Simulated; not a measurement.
System: B lifted off a slab of content V₄N₄.

Structure:
```
CELL_PARAMETERS angstrom
2.87990 0.00000 0.00000
0.00000 2.87990 0.00000
0.00000 0.00000 25.10930
ATOMIC_POSITIONS crystal
V 0.50000 0.50000 0.33852
N 0.00000 0.00000 0.33852
V 0.00000 0.00000 0.41962
N 0.50000 0.50000 0.41962
V 0.50000 0.50000 0.50423
N 0.00000 0.00000 0.50185
V 0.00000 0.00000 0.57736
N 0.50000 0.50000 0.58756
B 0.50000 0.50000 0.64362
```

Input of one of the runs behind the figure:
```
crystal:
  lattice:
    - [2.8799338672, 0.0, 0.0]
    - [0.0, 2.8799338672, 0.0]
    - [0.0, 0.0, 25.1092623007]
  atoms:
    - { symbol: V, position: [0.5, 0.5, 0.3385204988] }
    - { symbol: "N", position: [0.0, 0.0, 0.3385204988] }
    - { symbol: V, position: [0.0, 0.0, 0.4196228722] }
    - { symbol: "N", position: [0.5, 0.5, 0.4196228722] }
    - { symbol: V, position: [0.5, 0.5, 0.5042346407] }
    - { symbol: "N", position: [0.0, 0.0, 0.5018466463] }
    - { symbol: V, position: [0.0, 0.0, 0.5773566382] }
    - { symbol: "N", position: [0.5, 0.5, 0.5875627085] }
    - { symbol: B, position: [0.5, 0.5, 0.6714962331] }
basis:
  ecutwfc: 420
kpoints:
  mp_grid: { grid: [10, 10, 1] }
hamiltonian:
  xc: pbesol
scf:
  occupations: { method: gaussian, width: 0.1 }
output:
  forces: true
  stress: true
  eigenvalues: true
  write_density: true
  write_potential: true
  elf: true
  volumetric_format: npy
efield:
  axis: 3
  dipole_correction: true
  ramp_width: 0.04
```

Run as:
```bash
dft run input.yaml --threads 2 --pin off --max-ram 5120MiB --backend cpu --events-out ev --progress --plain --runs-dir out
```

Calculation: energy and normal force of an adatom against its height over the highest atom of the given rigid slab, above the lowest point of a coarse grid of places, energies count from that point, plane waves with PAW datasets, Γ-centred k mesh. Level: PBEsol, no spin polarisation.

wave cutoff 420 eV; k mesh 10×10×1; occupations Gaussian; smearing width 0.1 eV; boundary dipole corrected; adsorbate B.

What does the calculation give for the energy and force along normal against height? The height takes the values 0.858, 1.108, 1.408, 1.708, 2.108, 2.608, 3.408, 4.408 Å.

The energy is 17.2 eV at height 0.858 Å and 2.5 eV at 4.408 Å; the lowest computed point is at height 1.408 Å (0.0 eV). The force along normal goes from 112 eV/Å at height 0.858 Å to 0 eV/Å at 4.408 Å, not monotonically, with a low of −3 eV/Å at 1.708 Å, and changes sign near 1.4 Å.

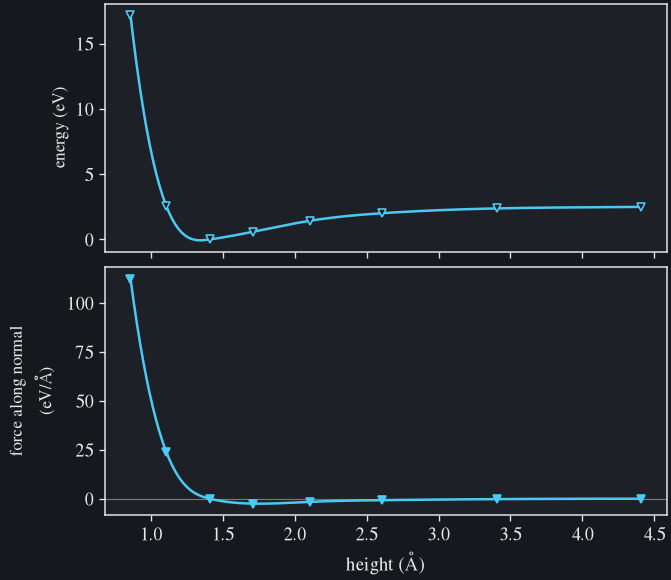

Limits of the calculation: atoms far too close; no spin polarisation, a magnetic state may lie lower; without spin the lifted atom lies too high; xc potential rough in thin density.

Wall times with 9 atoms in the input: PBEsol single point (7 runs), 9.8 to 18 s each; PBEsol relaxation, 57 s. They ran on 2 threads of AMD EPYC 7R43 (Zen 3). This isn't a like-for-like benchmark. The hosts were shared, so the times are rough. The program was a development build.
